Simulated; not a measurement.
## Ir: geometry relaxation (part 3 of 3)

Continued. System: Ir (slab, 24 atoms in the cell). Method: DFT PBE, scalar-relativistic, plane waves, PAW, no spin polarisation; cutoff 420 eV, 2×12×1 k-mesh, Gaussian smearing of 0.1 eV. The structure derives from an entry of the Crystallography Open Database. The input holds or restrains some coordinates. It belongs to a series of runs on one base structure; here: flat (0 0 1) slab.

Geometry of the input (Å; fractional positions):
```
16.4218  0.0000  0.0000
0.0000  2.7370  0.0000
0.0000  0.0000  19.7413
Ir 0.0000  0.0000  0.0760
Ir 0.0833  0.5000  0.1740
Ir 0.1667  1.0000  0.0760
Ir 0.2500  0.5000  0.1740
Ir 0.3333  1.0000  0.0760
Ir 0.4167  0.5000  0.1740
Ir 0.5000  0.0000  0.0760
Ir 0.5833  0.5000  0.1740
Ir 0.6667  1.0000  0.0760
Ir 0.7500  0.5000  0.1740
Ir 0.8333  1.0000  0.0760
Ir 0.9167  0.5000  0.1740
Ir 0.0000  0.0000  0.2721
Ir 0.0833  0.5000  0.3701
Ir 0.1667  1.0000  0.2721
Ir 0.2500  0.5000  0.3701
Ir 0.3333  1.0000  0.2721
Ir 0.4167  0.5000  0.3701
Ir 0.5000  0.0000  0.2721
Ir 0.5833  0.5000  0.3701
Ir 0.6667  1.0000  0.2721
Ir 0.7500  0.5000  0.3701
Ir 0.8333  1.0000  0.2721
Ir 0.9167  0.5000  0.3701
```

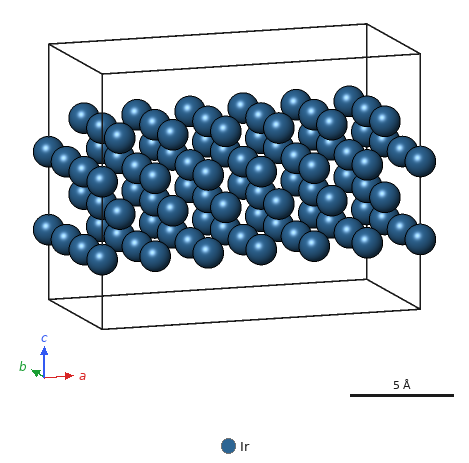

*The geometry at step 4 of the log (spheres-only view of the 1 × 3 repeat of the cell, with the vacuum cut short, seen slightly off an axis).*

Output, continued
```
  k-point 13: bands = ["-86.4720", "-86.4720", "-86.4635", "-86.4635", "-86.4551", "-86.4551", "-86.3198", "-86.3198", "-86.3114", "-86.3114", "-86.3030", "-86.3030", "-85.6431", "-85.6431", "-85.6347", "-85.6347", "-85.6262", "-85.6262", "-85.5446", "-85.5446", "-85.5362", "-85.5362", "-85.5278", "-85.5278", "-43.6273", "-43.6273", "-43.5944", "-43.5944", "-43.5785", "-43.5785", "-43.5569", "-43.5569", "-43.5313", "-43.5313", "-43.4810", "-43.4810", "-43.3696", "-43.3696", "-43.3545", "-43.3545",
      "-43.3003", "-43.3003", "-43.2791", "-43.2791", "-43.2786", "-43.2786", "-43.2316", "-43.2316", "-43.2050", "-43.2050", "-43.1986", "-43.1986", "-43.1730", "-43.1730", "-43.1581", "-43.1581", "-43.1391", "-43.1391", "-42.9960", "-42.9960", "-42.7164", "-42.7164", "-42.7117", "-42.7117", "-42.7116", "-42.7116", "-42.6898", "-42.6898", "-42.6274", "-42.6274", "-42.6183", "-42.6183", "-42.6126", "-42.6126", "-42.5890", "-42.5890", "-42.5433", "-42.5433", "-42.4378", "-42.4378",
      "-42.3976", "-42.3976", "-42.3928", "-42.3928", "-42.3921", "-42.3921", "-42.3862", "-42.3862", "-42.2967", "-42.2967", "-42.2893", "-42.2893", "-42.2828", "-42.2828", "-42.2804", "-42.2804", "-0.7935", "-0.7935", "-0.7239", "-0.7239", "-0.6569", "-0.6569", "-0.4936", "-0.4936", "-0.0742", "-0.0742", "-0.0596", "-0.0596", "-0.0258", "-0.0258", "0.0402", "0.0402", "0.2629", "0.2629", "0.4183", "0.4183", "0.6339", "0.6339", "0.7469", "0.7469",
      "0.8932", "0.8932", "1.0595", "1.0595", "1.2676", "1.2676", "1.4642", "1.4642", "1.4978", "1.4978", "1.5069", "1.5069", "1.9345", "1.9345", "2.0539", "2.0539", "2.0612", "2.0612", "2.0793", "2.0793", "2.5611", "2.5611", "2.6814", "2.6814", "2.8932", "2.8932", "3.0280", "3.0280", "3.1167", "3.1167", "3.1567", "3.1567", "3.3794", "3.3794", "3.4336", "3.4336", "3.7094", "3.7094", "3.7296", "3.7296",
      "4.4105", "4.4105", "4.4291", "4.4291", "4.4679", "4.4679", "4.5465", "4.5465", "4.5895", "4.5895", "4.6464", "4.6464", "5.2848", "5.2848", "5.3285", "5.3285", "5.4818", "5.4818", "5.4979", "5.4979", "5.5718", "5.5718", "5.5747", "5.5747", "6.3522", "6.3522", "6.3952", "6.3952", "6.4750", "6.4750", "6.5107", "6.5107", "6.5479", "6.5479", "6.5669", "6.5669", "6.7452", "6.7452", "6.7530", "6.7530",
      "6.8472", "6.8472", "6.8992", "6.8992", "7.2586", "7.2586", "7.3542", "7.3542", "7.3554", "7.3554", "7.4079", "7.4079", "7.9749", "7.9749", "8.0219", "8.0219", "8.6163", "8.6163", "8.6165", "8.6165", "9.1285", "9.1285", "9.2311", "9.2311", "9.7781", "9.7781", "9.8492", "9.8492", "9.9978", "9.9978", "10.0198", "10.0198", "10.9519", "10.9519", "11.0490", "11.0490", "11.4185", "11.4185", "11.4736", "11.4736",
      "12.5360", "12.5360", "12.5795", "12.5795", "12.5800"]
--- Relaxed structure (5 steps of the walk, 4 accepted, 0 SCFs on fresh bases) ---
  F+E_penalty+E_count = -286430.69619502 eV   max|allowed force component| = 5.621e-3 eV/Å
  atoms:
    - { symbol: Ir, position: [0.0, 0.0, 0.07598275350000001] }
    - { symbol: Ir, position: [0.08333333333333333, 0.5, 0.17401724650000003] }
    - { symbol: Ir, position: [0.16666666666666666, 1.0, 0.07598275350000001] }
    - { symbol: Ir, position: [0.25, 0.5, 0.17401724650000003] }
    - { symbol: Ir, position: [0.3333333333333333, 1.0, 0.07598275350000001] }
    - { symbol: Ir, position: [0.41666666666666663, 0.5, 0.17401724650000003] }
    - { symbol: Ir, position: [0.5, 0.0, 0.07598275350000001] }
    - { symbol: Ir, position: [0.5833333333333334, 0.5, 0.17401724650000003] }
    - { symbol: Ir, position: [0.6666666666666666, 1.0, 0.07598275350000001] }
    - { symbol: Ir, position: [0.75, 0.5, 0.17401724650000003] }
    - { symbol: Ir, position: [0.8333333333333333, 1.0, 0.07598275350000001] }
    - { symbol: Ir, position: [0.9166666666666666, 0.5, 0.17401724650000003] }
    - { symbol: Ir, position: [6.059398882022469e-35, 1.0261885203362661e-35, 0.27263214712974104] }
    - { symbol: Ir, position: [0.08333333333333333, 0.5, 0.3657322561984082] }
    - { symbol: Ir, position: [0.16666666666666666, 1.0, 0.27263214712974104] }
    - { symbol: Ir, position: [0.25, 0.5, 0.3657322561984082] }
    - { symbol: Ir, position: [0.3333333333333333, 1.0, 0.27263214712974104] }
    - { symbol: Ir, position: [0.41666666666666663, 0.5, 0.3657322561984082] }
    - { symbol: Ir, position: [0.5, 1.7958299105884654e-35, 0.27263214712974104] }
    - { symbol: Ir, position: [0.5833333333333334, 0.5, 0.3657322561984082] }
    - { symbol: Ir, position: [0.6666666666666666, 1.0, 0.27263214712974104] }
    - { symbol: Ir, position: [0.75, 0.5, 0.3657322561984082] }
    - { symbol: Ir, position: [0.8333333333333333, 1.0, 0.27263214712974104] }
    - { symbol: Ir, position: [0.9166666666666666, 0.5, 0.3657322561984082] }
--- Löwdin populations: 24 sites ---
  site symbol       q [e]
     0     Ir     16.8807
     1     Ir     16.7715
     2     Ir     16.8807
     3     Ir     16.7715
     4     Ir     16.8807
     5     Ir     16.7715
     6     Ir     16.8807
     7     Ir     16.7715
     8     Ir     16.8807
     9     Ir     16.7715
    10     Ir     16.8807
    11     Ir     16.7715
    12     Ir     16.7540
    13     Ir     16.8747
    14     Ir     16.7540
    15     Ir     16.8747
    16     Ir     16.7540
    17     Ir     16.8747
    18     Ir     16.7540
    19     Ir     16.8747
    20     Ir     16.7540
    21     Ir     16.8747
    22     Ir     16.7540
    23     Ir     16.8747
  spilling = 0.010575 (of n_electrons = 408.000000)
```

File populations.tsv
```
# site	symbol	l	j	q
# orbitals = lowdin
# n_electrons = 408.000000
# spilling = 0.010575
0	Ir	0_5S	-	1.993490
0	Ir	0_6S	-	1.015412
0	Ir	1_5P	-	5.995676
0	Ir	2_5D	-	7.876118
1	Ir	0_5S	-	1.989806
1	Ir	0_6S	-	0.961514
1	Ir	1_5P	-	5.997314
1	Ir	2_5D	-	7.822845
2	Ir	0_5S	-	1.993490
2	Ir	0_6S	-	1.015412
2	Ir	1_5P	-	5.995676
2	Ir	2_5D	-	7.876118
3	Ir	0_5S	-	1.989806
3	Ir	0_6S	-	0.961514
3	Ir	1_5P	-	5.997314
3	Ir	2_5D	-	7.822845
4	Ir	0_5S	-	1.993490
4	Ir	0_6S	-	1.015412
4	Ir	1_5P	-	5.995676
4	Ir	2_5D	-	7.876118
5	Ir	0_5S	-	1.989806
5	Ir	0_6S	-	0.961514
5	Ir	1_5P	-	5.997314
5	Ir	2_5D	-	7.822845
6	Ir	0_5S	-	1.993490
6	Ir	0_6S	-	1.015412
6	Ir	1_5P	-	5.995676
6	Ir	2_5D	-	7.876118
7	Ir	0_5S	-	1.989806
7	Ir	0_6S	-	0.961514
7	Ir	1_5P	-	5.997314
7	Ir	2_5D	-	7.822845
8	Ir	0_5S	-	1.993490
8	Ir	0_6S	-	1.015412
8	Ir	1_5P	-	5.995676
8	Ir	2_5D	-	7.876118
9	Ir	0_5S	-	1.989806
9	Ir	0_6S	-	0.961514
9	Ir	1_5P	-	5.997314
9	Ir	2_5D	-	7.822845
10	Ir	0_5S	-	1.993490
10	Ir	0_6S	-	1.015412
10	Ir	1_5P	-	5.995676
10	Ir	2_5D	-	7.876118
11	Ir	0_5S	-	1.989806
11	Ir	0_6S	-	0.961514
11	Ir	1_5P	-	5.997314
11	Ir	2_5D	-	7.822845
12	Ir	0_5S	-	1.989015
12	Ir	0_6S	-	0.958655
12	Ir	1_5P	-	5.997224
12	Ir	2_5D	-	7.809144
13	Ir	0_5S	-	1.992905
13	Ir	0_6S	-	1.012260
13	Ir	1_5P	-	5.995215
13	Ir	2_5D	-	7.874281
14	Ir	0_5S	-	1.989015
14	Ir	0_6S	-	0.958655
14	Ir	1_5P	-	5.997224
14	Ir	2_5D	-	7.809144
15	Ir	0_5S	-	1.992905
15	Ir	0_6S	-	1.012260
15	Ir	1_5P	-	5.995215
15	Ir	2_5D	-	7.874281
16	Ir	0_5S	-	1.989015
16	Ir	0_6S	-	0.958655
16	Ir	1_5P	-	5.997224
16	Ir	2_5D	-	7.809144
17	Ir	0_5S	-	1.992905
17	Ir	0_6S	-	1.012260
17	Ir	1_5P	-	5.995215
17	Ir	2_5D	-	7.874281
18	Ir	0_5S	-	1.989015
18	Ir	0_6S	-	0.958655
18	Ir	1_5P	-	5.997224
18	Ir	2_5D	-	7.809144
19	Ir	0_5S	-	1.992905
19	Ir	0_6S	-	1.012260
19	Ir	1_5P	-	5.995215
19	Ir	2_5D	-	7.874281
20	Ir	0_5S	-	1.989015
20	Ir	0_6S	-	0.958655
20	Ir	1_5P	-	5.997224
20	Ir	2_5D	-	7.809144
21	Ir	0_5S	-	1.992905
21	Ir	0_6S	-	1.012260
21	Ir	1_5P	-	5.995215
21	Ir	2_5D	-	7.874281
22	Ir	0_5S	-	1.989015
22	Ir	0_6S	-	0.958655
22	Ir	1_5P	-	5.997224
22	Ir	2_5D	-	7.809144
23	Ir	0_5S	-	1.992905
23	Ir	0_6S	-	1.012260
23	Ir	1_5P	-	5.995215
23	Ir	2_5D	-	7.874281
```

Trajectory as extended XYZ (Å, eV, eV/Å), 4 of the 5 frames kept, from step=1 to step=5
```
24
Lattice="16.4218 0.0000 0.0000 0.0000 2.7370 0.0000 0.0000 0.0000 19.7413" Properties=species:S:1:pos:R:3:forces:R:3 step=1 energy=-286430.41496
Ir    0.0000    0.0000    1.5000    0.0000   0.0000   0.9207
Ir    1.3685    1.3685    3.4353    0.0000   0.0000  -0.8031
Ir    2.7370    2.7370    1.5000    0.0000   0.0000   0.9207
Ir    4.1055    1.3685    3.4353    0.0000   0.0000  -0.8031
Ir    5.4739    2.7370    1.5000    0.0000   0.0000   0.9207
Ir    6.8424    1.3685    3.4353    0.0000   0.0000  -0.8031
Ir    8.2109    0.0000    1.5000    0.0000   0.0000   0.9207
Ir    9.5794    1.3685    3.4353    0.0000   0.0000  -0.8031
Ir   10.9479    2.7370    1.5000    0.0000   0.0000   0.9207
Ir   12.3164    1.3685    3.4353    0.0000   0.0000  -0.8031
Ir   13.6849    2.7370    1.5000    0.0000   0.0000   0.9207
Ir   15.0533    1.3685    3.4353    0.0000   0.0000  -0.8031
Ir    0.0000    0.0000    5.3707    0.0000   0.0000   0.8031
Ir    1.3685    1.3685    7.3060    0.0000   0.0000  -0.9207
Ir    2.7370    2.7370    5.3707    0.0000   0.0000   0.8031
Ir    4.1055    1.3685    7.3060    0.0000   0.0000  -0.9207
Ir    5.4739    2.7370    5.3707    0.0000   0.0000   0.8031
Ir    6.8424    1.3685    7.3060    0.0000   0.0000  -0.9207
Ir    8.2109    0.0000    5.3707    0.0000   0.0000   0.8031
Ir    9.5794    1.3685    7.3060    0.0000   0.0000  -0.9207
Ir   10.9479    2.7370    5.3707    0.0000   0.0000   0.8031
Ir   12.3164    1.3685    7.3060    0.0000   0.0000  -0.9207
Ir   13.6849    2.7370    5.3707    0.0000   0.0000   0.8031
Ir   15.0533    1.3685    7.3060    0.0000   0.0000  -0.9207
24
Lattice="16.4218 0.0000 0.0000 0.0000 2.7370 0.0000 0.0000 0.0000 19.7413" Properties=species:S:1:pos:R:3:forces:R:3 step=2 energy=-286430.28924 accepted=F
Ir    0.0000    0.0000    1.5000    0.0000   0.0000   0.9029
Ir    1.3685    1.3685    3.4353    0.0000   0.0000  -1.2573
Ir    2.7370    2.7370    1.5000    0.0000   0.0000   0.9029
Ir    4.1055    1.3685    3.4353    0.0000   0.0000  -1.2573
Ir    5.4739    2.7370    1.5000    0.0000   0.0000   0.9029
Ir    6.8424    1.3685    3.4353    0.0000   0.0000  -1.2573
Ir    8.2109    0.0000    1.5000    0.0000   0.0000   0.9029
Ir    9.5794    1.3685    3.4353    0.0000   0.0000  -1.2573
Ir   10.9479    2.7370    1.5000    0.0000   0.0000   0.9029
Ir   12.3164    1.3685    3.4353    0.0000   0.0000  -1.2573
Ir   13.6849    2.7370    1.5000    0.0000   0.0000   0.9029
Ir   15.0533    1.3685    3.4353    0.0000   0.0000  -1.2573
Ir    0.0000    0.0000    5.3746    0.0000   0.0000  -1.0186
Ir    1.3685    1.3685    7.1111    0.0000   0.0000   1.3726
Ir    2.7370    2.7370    5.3746    0.0000   0.0000  -1.0186
Ir    4.1055    1.3685    7.1111    0.0000   0.0000   1.3726
Ir    5.4739    2.7370    5.3746    0.0000   0.0000  -1.0186
Ir    6.8424    1.3685    7.1111    0.0000   0.0000   1.3726
Ir    8.2109    0.0000    5.3746    0.0000   0.0000  -1.0186
Ir    9.5794    1.3685    7.1111    0.0000   0.0000   1.3726
Ir   10.9479    2.7370    5.3746    0.0000   0.0000  -1.0186
Ir   12.3164    1.3685    7.1111    0.0000   0.0000   1.3726
Ir   13.6849    2.7370    5.3746    0.0000   0.0000  -1.0186
Ir   15.0533    1.3685    7.1111    0.0000   0.0000   1.3726
24
Lattice="16.4218 0.0000 0.0000 0.0000 2.7370 0.0000 0.0000 0.0000 19.7413" Properties=species:S:1:pos:R:3:forces:R:3 step=4 energy=-286430.69619
Ir    0.0000    0.0000    1.5000    0.0000   0.0000   0.9379
Ir    1.3685    1.3685    3.4353    0.0000   0.0000  -0.9444
Ir    2.7370    2.7370    1.5000    0.0000   0.0000   0.9379
Ir    4.1055    1.3685    3.4353    0.0000   0.0000  -0.9444
Ir    5.4739    2.7370    1.5000    0.0000   0.0000   0.9379
Ir    6.8424    1.3685    3.4353    0.0000   0.0000  -0.9444
Ir    8.2109    0.0000    1.5000    0.0000   0.0000   0.9379
Ir    9.5794    1.3685    3.4353    0.0000   0.0000  -0.9444
Ir   10.9479    2.7370    1.5000    0.0000   0.0000   0.9379
Ir   12.3164    1.3685    3.4353    0.0000   0.0000  -0.9444
Ir   13.6849    2.7370    1.5000    0.0000   0.0000   0.9379
Ir   15.0533    1.3685    3.4353    0.0000   0.0000  -0.9444
Ir    0.0000    0.0000    5.3821    0.0000   0.0000   0.0056
Ir    1.3685    1.3685    7.2200    0.0000   0.0000   0.0009
Ir    2.7370    2.7370    5.3821    0.0000   0.0000   0.0056
Ir    4.1055    1.3685    7.2200    0.0000   0.0000   0.0009
Ir    5.4739    2.7370    5.3821    0.0000   0.0000   0.0056
Ir    6.8424    1.3685    7.2200    0.0000   0.0000   0.0009
Ir    8.2109    0.0000    5.3821    0.0000   0.0000   0.0056
Ir    9.5794    1.3685    7.2200    0.0000   0.0000   0.0009
Ir   10.9479    2.7370    5.3821    0.0000   0.0000   0.0056
Ir   12.3164    1.3685    7.2200    0.0000   0.0000   0.0009
Ir   13.6849    2.7370    5.3821    0.0000   0.0000   0.0056
Ir   15.0533    1.3685    7.2200    0.0000   0.0000   0.0009
24
Lattice="16.4218 0.0000 0.0000 0.0000 2.7370 0.0000 0.0000 0.0000 19.7413" Properties=species:S:1:pos:R:3:forces:R:3 step=5 energy=-286430.69620
Ir    0.0000    0.0000    1.5000    0.0000   0.0000   0.9380
Ir    1.3685    1.3685    3.4353    0.0000   0.0000  -0.9445
Ir    2.7370    2.7370    1.5000    0.0000   0.0000   0.9380
Ir    4.1055    1.3685    3.4353    0.0000   0.0000  -0.9445
Ir    5.4739    2.7370    1.5000    0.0000   0.0000   0.9380
Ir    6.8424    1.3685    3.4353    0.0000   0.0000  -0.9445
Ir    8.2109    0.0000    1.5000    0.0000   0.0000   0.9380
Ir    9.5794    1.3685    3.4353    0.0000   0.0000  -0.9445
Ir   10.9479    2.7370    1.5000    0.0000   0.0000   0.9380
Ir   12.3164    1.3685    3.4353    0.0000   0.0000  -0.9445
Ir   13.6849    2.7370    1.5000    0.0000   0.0000   0.9380
Ir   15.0533    1.3685    3.4353    0.0000   0.0000  -0.9445
Ir    0.0000    0.0000    5.3821    0.0000   0.0000   0.0056
Ir    1.3685    1.3685    7.2200    0.0000   0.0000   0.0008
Ir    2.7370    2.7370    5.3821    0.0000   0.0000   0.0056
Ir    4.1055    1.3685    7.2200    0.0000   0.0000   0.0008
Ir    5.4739    2.7370    5.3821    0.0000   0.0000   0.0056
Ir    6.8424    1.3685    7.2200    0.0000   0.0000   0.0008
Ir    8.2109    0.0000    5.3821    0.0000   0.0000   0.0056
Ir    9.5794    1.3685    7.2200    0.0000   0.0000   0.0008
Ir   10.9479    2.7370    5.3821    0.0000   0.0000   0.0056
Ir   12.3164    1.3685    7.2200    0.0000   0.0000   0.0008
Ir   13.6849    2.7370    5.3821    0.0000   0.0000   0.0056
Ir   15.0533    1.3685    7.2200    0.0000   0.0000   0.0008
```

Timing: the PBE relaxation behind this (24 atoms in its input) needed 8.8 min of wall time on 4 threads of Arm Neoverse V2, with a peak memory of 4.9 GiB. The command was `dft run input.yaml --threads 4 --pin off --max-ram 11264MiB --backend cpu --events-out ev --progress --plain --runs-dir out`. The host was shared, and the program was a development build.
